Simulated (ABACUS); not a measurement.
# Run report: NaI, geometry relaxation (part 2 of 2)

NaI (Fm-3m, 2 atoms in the cell); Kohn-Sham DFT of a periodic cell, PBE, PseudoDojo NC SR 0.4.1 PBE standard, no spin polarisation (ABACUS 3.10.1); cutoff 1360.57 eV, 6×6×6 k-mesh, fermi-dirac of 0.05 eV. The structure derives from an entry of the Crystallography Open Database. The settings are looser than a standard set-up, so the numbers are not reference values.

Geometry of the input (Å; fractional positions):
```
0.0000  3.2364  3.2364
3.2364  0.0000  3.2364
3.2364  3.2364  0.0000
I  0.5000  0.5000  0.5000
Na 0.0000  0.0000  0.0000
```

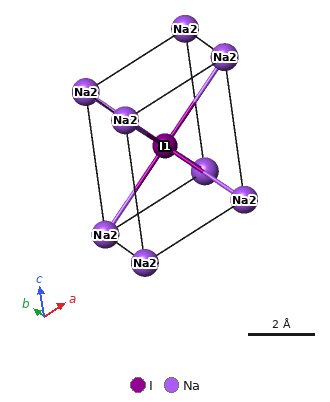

The geometry at step 1 of the log (ball-and-stick view of the cell of the calculation, seen slightly off an axis; atoms are numbered from 1 in the order of the input).

The program's output, continued:
```
----------------------------------------------------------
 E_KohnSham     -117.4457695001      -1597.9316711963
 E_Harris       -117.6140799192      -1600.2216519287
 E_Fermi        0.2535610003         3.4498743947
----------------------------------------------------------

 LCAO ALGORITHM --------------- ION=   1  ELEC=   3--------------------------------

 Density error is 0.00222323313235
----------------------------------------------------------
     Energy           Rydberg                 eV
----------------------------------------------------------
 E_KohnSham     -117.4463190440      -1597.9391481249
 E_Harris       -117.4823230600      -1598.4290078923
 E_Fermi        0.2634780108         3.5848022444
----------------------------------------------------------

 LCAO ALGORITHM --------------- ION=   1  ELEC=   4--------------------------------

 Density error is 0.000159038525005
----------------------------------------------------------
     Energy           Rydberg                 eV
----------------------------------------------------------
 E_KohnSham     -117.4463206189      -1597.9391695524
 E_Harris       -117.4507767266      -1597.9997980071
 E_Fermi        0.2636255640         3.5868098090
----------------------------------------------------------

 LCAO ALGORITHM --------------- ION=   1  ELEC=   5--------------------------------

 Density error is 5.64332308064e-05
----------------------------------------------------------
     Energy           Rydberg                 eV
----------------------------------------------------------
 E_KohnSham     -117.4463206384      -1597.9391698166
 E_Harris       -117.4460398468      -1597.9353494519
 E_Fermi        0.2635443240         3.5857044822
----------------------------------------------------------

 LCAO ALGORITHM --------------- ION=   1  ELEC=   6--------------------------------

 Density error is 4.09103666281e-06
----------------------------------------------------------
     Energy           Rydberg                 eV
----------------------------------------------------------
 E_KohnSham     -117.4463206423      -1597.9391698700
 E_Harris       -117.4463655016      -1597.9397802123
 E_Fermi        0.2635124280         3.5852705141
----------------------------------------------------------

 LCAO ALGORITHM --------------- ION=   1  ELEC=   7--------------------------------

 Density error is 4.13410657989e-07
----------------------------------------------------------
     Energy           Rydberg                 eV
----------------------------------------------------------
 E_KohnSham     -117.4463206423      -1597.9391698701
 E_Harris       -117.4463254340      -1597.9392350654
 E_Fermi        0.2635104708         3.5852438853
----------------------------------------------------------

 LCAO ALGORITHM --------------- ION=   1  ELEC=   8--------------------------------

 Density error is 6.51516797402e-08
----------------------------------------------------------
     Energy           Rydberg                 eV
----------------------------------------------------------
 E_KohnSham     -117.4463206423      -1597.9391698701
 E_KS(sigma->0) -117.4463206423      -1597.9391698701
 E_Harris       -117.4463202547      -1597.9391645964
 E_band         -17.0684872620       -232.2286830040
 E_one_elec     -78.5657304817       -1068.9416020839
 E_Hartree      42.9898432652        584.9068245336
 E_xc           -21.9170939336       -298.1973610983
 E_Ewald        -59.9533394921       -815.7070312215
 E_entropy(-TS) -0.0000000000        -0.0000000001
 E_descf        0.0000000000         0.0000000000
 E_exx          0.0000000000         0.0000000000
 E_Fermi        0.2635106222         3.5852459454
----------------------------------------------------------

 charge density convergence is achieved
 final etot is -1597.9391699 eV
 EFERMI = 3.5852459454 eV

 STATE ENERGY(eV) AND OCCUPATIONS    NSPIN == 1
[... levels at 16 further k points ...]

 correction force for each atom along direction 1 is -3.89995e-15
 correction force for each atom along direction 2 is 1.68130e-15
 correction force for each atom along direction 3 is 1.23302e-14
------------------------------------------------------------------------------------------
 TOTAL-FORCE (eV/Angstrom)
------------------------------------------------------------------------------------------
                        I1         0.0000000000         0.0000000000         0.0000000000
                       Na1         0.0000000000         0.0000000000         0.0000000000
------------------------------------------------------------------------------------------

----------------------------------------------------------------
 TOTAL-STRESS (KBAR)
----------------------------------------------------------------
         7.6901160254         0.0000000000        -0.0000000000
        -0.0000000000         7.6901160254        -0.0000000000
         0.0000000000        -0.0000000000         7.6901160254
----------------------------------------------------------------
 TOTAL-PRESSURE: 7.690116 KBAR

 Largest gradient in force is 0.000000 eV/A.
 Threshold is 0.020000 eV/A.

 Largest gradient in stress is 7.690116 kbar.
 Threshold is 0.500000 kbar.

 Relaxation is not converged yet!
DIRECT COORDINATES
    atom                   x                   y                   z     mag                  vx                  vy                  vz
taud_I1            0.5000000000        0.5000000000        0.5000000000  0.0000        0.0000000000        0.0000000000        0.0000000000
taud_Na1            0.0000000000        0.0000000000        0.0000000000  0.0000        0.0000000000        0.0000000000        0.0000000000

                          Volume (Bohr^3) = 468.780748
                             Volume (A^3) = 69.466057

 Lattice vectors: (Cartesian coordinate: in unit of a_0)
            +0.000000           +3.262729           +3.262729
            +3.262729           -0.000000           +3.262729
            +3.262729           +3.262729           +0.000000
 Reciprocal vectors: (Cartesian coordinate: in unit of 2 pi/a_0)
            -0.153246           +0.153246           +0.153246
            +0.153246           -0.153246           +0.153246
            +0.153246           +0.153246           -0.153246

 -------------------------------------------
 STEP OF RELAXATION : 2
 -------------------------------------------

[... set-up of the moved cell ...]

 LCAO ALGORITHM --------------- ION=   2  ELEC=   1--------------------------------

 Density error is 0.000673646152
----------------------------------------------------------
     Energy           Rydberg                 eV
----------------------------------------------------------
 E_KohnSham     -117.4467245076      -1597.9446647398
 E_Harris       -117.4582972416      -1598.1021198633
 E_Fermi        0.3060022828         4.1633746469
----------------------------------------------------------

[... 4 further cycles ...]
 LCAO ALGORITHM --------------- ION=   2  ELEC=   6--------------------------------

 Density error is 0.000000008739
----------------------------------------------------------
     Energy           Rydberg                 eV
----------------------------------------------------------
 E_KohnSham     -117.4467246108      -1597.9446661438
 E_KS(sigma->0) -117.4467246108      -1597.9446661438
 E_Harris       -117.4467246054      -1597.9446660705
 E_band         -17.2831744542       -235.1496521048
 E_one_elec     -79.3263056385       -1079.2897579734
 E_Hartree      43.2564651212        588.5344009862
 E_xc           -21.9073528967       -298.0648274916
 E_Ewald        -59.4695311968       -809.1244816649
 E_entropy(-TS) -0.0000000000        -0.0000000000
 E_descf        0.0000000000         0.0000000000
 E_exx          0.0000000000         0.0000000000
 E_Fermi        0.3060157122         4.1635573633
----------------------------------------------------------

 charge density convergence is achieved
 final etot is -1597.94466614378 eV
 EFERMI = 4.16355736333 eV

 STATE ENERGY(eV) AND OCCUPATIONS    NSPIN == 1
[... levels at 16 further k points ...]

 correction force for each atom along direction 1 is 0.000000
 correction force for each atom along direction 2 is -0.000000
 correction force for each atom along direction 3 is -0.000000
------------------------------------------------------------------------------------------
 TOTAL-FORCE (eV/Angstrom)
------------------------------------------------------------------------------------------
                        I1         0.0000000000         0.0000000000         0.0000000000
                       Na1         0.0000000000         0.0000000000         0.0000000000
------------------------------------------------------------------------------------------

----------------------------------------------------------------
 TOTAL-STRESS (KBAR)
----------------------------------------------------------------
         2.9289349041         0.0000000000         0.0000000000
         0.0000000000         2.9289349041        -0.0000000000
         0.0000000000         0.0000000000         2.9289349041
----------------------------------------------------------------
 TOTAL-PRESSURE: 2.928935 KBAR

 Largest gradient in force is 0.000000 eV/A.
 Threshold is 0.020000 eV/A.

 Largest gradient in stress is 2.928935 kbar.
 Threshold is 0.500000 kbar.

 Relaxation is not converged yet!
DIRECT COORDINATES
    atom                   x                   y                   z     mag                  vx                  vy                  vz
taud_I1            0.5000000000        0.5000000000        0.5000000000  0.0000        0.0000000000        0.0000000000        0.0000000000
taud_Na1            0.0000000000        0.0000000000        0.0000000000  0.0000        0.0000000000        0.0000000000        0.0000000000

                          Volume (Bohr^3) = 476.474329
                             Volume (A^3) = 70.606127

 Lattice vectors: (Cartesian coordinate: in unit of a_0)
            +0.000000           +3.280482           +3.280482
            +3.280482           -0.000000           +3.280482
            +3.280482           +3.280482           +0.000000
 Reciprocal vectors: (Cartesian coordinate: in unit of 2 pi/a_0)
            -0.152417           +0.152417           +0.152417
            +0.152417           -0.152417           +0.152417
            +0.152417           +0.152417           -0.152417

 -------------------------------------------
 STEP OF RELAXATION : 3
 -------------------------------------------

[... set-up of the moved cell ...]

 LCAO ALGORITHM --------------- ION=   3  ELEC=   1--------------------------------

 Density error is 0.000210232668
----------------------------------------------------------
     Energy           Rydberg                 eV
----------------------------------------------------------
 E_KohnSham     -117.4467965913      -1597.9456454885
 E_Harris       -117.4430689284      -1597.8949280326
 E_Fermi        0.2883467178         3.9231583623
----------------------------------------------------------

[... 3 further cycles ...]
 LCAO ALGORITHM --------------- ION=   3  ELEC=   5--------------------------------

 Density error is 0.000000041422
----------------------------------------------------------
     Energy           Rydberg                 eV
----------------------------------------------------------
 E_KohnSham     -117.4467966211      -1597.9456458943
 E_KS(sigma->0) -117.4467966211      -1597.9456458943
 E_Harris       -117.4467964067      -1597.9456429766
 E_band         -17.4242074957       -237.0685050758
 E_one_elec     -79.8334254165       -1086.1894765229
 E_Hartree      43.4354570878        590.9697116283
 E_xc           -21.9011182804       -297.9800011849
 E_Ewald        -59.1477100120       -804.7458798149
 E_entropy(-TS) -0.0000000000        -0.0000000000
 E_descf        0.0000000000         0.0000000000
 E_exx          0.0000000000         0.0000000000
 E_Fermi        0.2883602289         3.9233421899
----------------------------------------------------------

 charge density convergence is achieved
 final etot is -1597.94564589435 eV
 EFERMI = 3.92334218994 eV

 STATE ENERGY(eV) AND OCCUPATIONS    NSPIN == 1
 1/16 kpoint (Cartesian) = 0.00000 0.00000 0.00000 (1928 pws)
       1     -49.602156       0.009259
       2     -21.506717       0.009259
       3     -21.506717       0.009259
       4     -21.506717       0.009259
       5      -8.585573       0.009259
       6       2.211723       0.009259
       7       2.211723       0.009259
       8       2.211723       0.009259
       9       5.628788       0.000000

 2/16 kpoint (Cartesian) = 0.02540 0.02540 0.02540 (1932 pws)
       1     -49.602143       0.074074
       2     -21.507659       0.074074
       3     -21.506773       0.074074
       4     -21.506773       0.074074
       5      -8.508850       0.074074
       6       1.442351       0.074074
       7       2.143279       0.074074
       8       2.143279       0.074074
       9       6.584904       0.000000

 3/16 kpoint (Cartesian) = 0.05081 0.05081 0.05081 (1927 pws)
       1     -49.602119       0.074074
       2     -21.509540       0.074074
       3     -21.506886       0.074074
       4     -21.506886       0.074074
       5      -8.334458       0.074074
       6       0.356266       0.074074
       7       2.010140       0.074074
       8       2.010140       0.074074
       9       8.571632       0.000000

 4/16 kpoint (Cartesian) = 0.07621 0.07621 0.07621 (1934 pws)
       1     -49.602110       0.037037
       2     -21.510479       0.037037
       3     -21.506943       0.037037
       4     -21.506943       0.037037
       5      -8.225516       0.037037
       6      -0.106583       0.037037
       7       1.945377       0.037037
       8       1.945377       0.037037
       9      10.408930       0.000000

 5/16 kpoint (Cartesian) = 0.00000 0.00000 0.05081 (1929 pws)
       1     -49.602138       0.055556
       2     -21.507496       0.055556
       3     -21.507026       0.055556
       4     -21.507026       0.055556
       5      -8.485518       0.055556
       6       1.427740       0.055556
       7       2.025326       0.055556
       8       2.025326       0.055556
       9       6.771741       0.000000

 6/16 kpoint (Cartesian) = 0.02540 0.02540 0.07621 (1939 pws)
       1     -49.602117       0.222222
       2     -21.508882       0.222222
       3     -21.507239       0.222222
       4     -21.507169       0.222222
       5      -8.349076       0.222222
       6       0.660876       0.222222
       7       1.857636       0.222222
       8       1.871764       0.222222
       9       7.952579       0.000000

[... levels at 10 further k points ...]

 correction force for each atom along direction 1 is -0.000000
 correction force for each atom along direction 2 is -0.000000
 correction force for each atom along direction 3 is -0.000000
------------------------------------------------------------------------------------------
 TOTAL-FORCE (eV/Angstrom)
------------------------------------------------------------------------------------------
                        I1         0.0000000000         0.0000000000         0.0000000000
                       Na1         0.0000000000         0.0000000000         0.0000000000
------------------------------------------------------------------------------------------

----------------------------------------------------------------
 TOTAL-STRESS (KBAR)
----------------------------------------------------------------
         0.0288691919         0.0000000000         0.0000000000
         0.0000000000         0.0288691919         0.0000000000
         0.0000000000         0.0000000000         0.0288691919
----------------------------------------------------------------
 TOTAL-PRESSURE: 0.028869 KBAR

 Largest gradient in force is 0.000000 eV/A.
 Threshold is 0.020000 eV/A.

 Largest gradient in stress is 0.028869 kbar.
 Threshold is 0.500000 kbar.

 Relaxation is converged!

 --------------------------------------------
 !FINAL_ETOT_IS -1597.9456458943459438 eV
 --------------------------------------------
```

File mulliken.txt:
```
 2
CALCULATE THE MULLIkEN ANALYSIS FOR EACH ATOM
 Total charge:	16
Decomposed Mulliken populations
0                              Zeta of I              Spin 1
s                                      0              1.9667
SUM OVER M+Zeta                                       1.9667

pz                                     0              1.8470
px                                     0              1.9150
py                                     0              1.8936
SUM OVER M                                            5.6556
SUM OVER M+Zeta                                       5.6556

SUM OVER M+Zeta+L                                     7.6222

Total Charge on atom:                  I              7.6222


1                             Zeta of Na              Spin 1
s                                      0              1.9999
s                                      1              0.3778
SUM OVER M+Zeta                                       2.3778

pz                                     0              2.0000
px                                     0              2.0000
py                                     0              2.0000
SUM OVER M                                            6.0000
SUM OVER M+Zeta                                       6.0000

SUM OVER M+Zeta+L                                     8.3778

Total Charge on atom:                 Na              8.3778
```

Trajectory as extended XYZ (Å, eV, eV/Å), 3 frames, from step=0 to step=2:
```
2
Lattice="0.0000 3.2364 3.2364 3.2364 0.0000 3.2364 3.2364 3.2364 0.0000" Properties=species:S:1:pos:R:3:forces:R:3 step=0 energy=-1597.93917 pressure_GPa=0.77
I     3.2364    3.2364    3.2364    0.0000   0.0000   0.0000
Na    0.0000    0.0000    0.0000    0.0000   0.0000   0.0000
2
Lattice="0.0000 3.2627 3.2627 3.2627 -0.0000 3.2627 3.2627 3.2627 0.0000" Properties=species:S:1:pos:R:3:forces:R:3 step=1 energy=-1597.94467 pressure_GPa=0.29
I     3.2627    3.2627    3.2627    0.0000   0.0000   0.0000
Na    0.0000    0.0000    0.0000    0.0000   0.0000   0.0000
2
Lattice="0.0000 3.2805 3.2805 3.2805 -0.0000 3.2805 3.2805 3.2805 0.0000" Properties=species:S:1:pos:R:3:forces:R:3 step=2 energy=-1597.94565 pressure_GPa=0.00
I     3.2805    3.2805    3.2805    0.0000   0.0000   0.0000
Na    0.0000    0.0000    0.0000    0.0000   0.0000   0.0000
```

Summary:

- outcome: converged
- space group (tolerance 0.01 Å): Fm-3m (225)
- electrons treated: 16
- free energy: −1597.9456 eV
- Fermi energy: 3.923 eV
- pressure: 0.00 GPa
- final volume: 70.61 Å³
- largest force (length of the vector) at the end: under 0.001 eV/Å
- final cell: a = 4.639 Å, b = 4.639 Å, c = 4.639 Å, α = 60.00°, β = 60.00°, γ = 60.00°
- hardware: 4 threads of Intel Xeon @ 2.50GHz (Skylake/Cascade Lake), 16 GiB of memory available, shared host

Remarks:

The settings depart from the standard set-up of this series, which can bear on the numbers. Points of doubt noted for this run: home made orbitals.
